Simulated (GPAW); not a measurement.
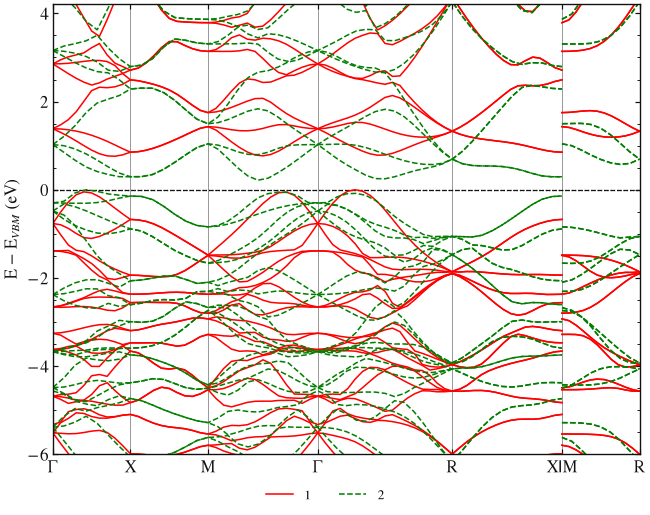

Band structures of RuSi, space group P2_13, 8 atoms in the cell (cubic a = 4.709 Å), by two methods on the same cell. Each is counted from its own valence-band top.

**Which curve is which? The methods: PBE+U (5.3 eV), PBE.**

1 is PBE+U (5.3 eV); 2 is PBE. PBE+U (5.3 eV) gives a gap of 0.76 eV along the path and PBE gives a gap of 0.22 eV along the path.

Settings. PBE+U (5.3 eV): Ru d U = 5.3 eV, GPAW PAW data sets (gpaw-data 1.2.1), no spin polarisation, no spin-orbit coupling, 4×4×4 k mesh, 600 eV cutoff, Fermi-Dirac smearing of 0.05 eV (GPAW 26.7.0). PBE: PAW data sets generated in the run's folder for this functional, no spin polarisation, no spin-orbit coupling, 4×4×4 k mesh, 600 eV cutoff, Fermi-Dirac smearing of 0.05 eV (GPAW 26.7.0).

The cell is at 5 GPa in PBE and −0 GPa in PBE+U (5.3 eV). The cell comes from a database of computed structures, and whether it is the stable form of this composition wasn't checked. LDA, GGA and most meta-GGA functionals understate gaps.

Wall-clock times with 8 atoms in the input: PBE band structure, 5.4 min; PBE+U band structure, 6.7 min. They ran on one thread of Arm Neoverse V1. This isn't a like-for-like benchmark. The hosts were shared with other jobs, which can slow a run.
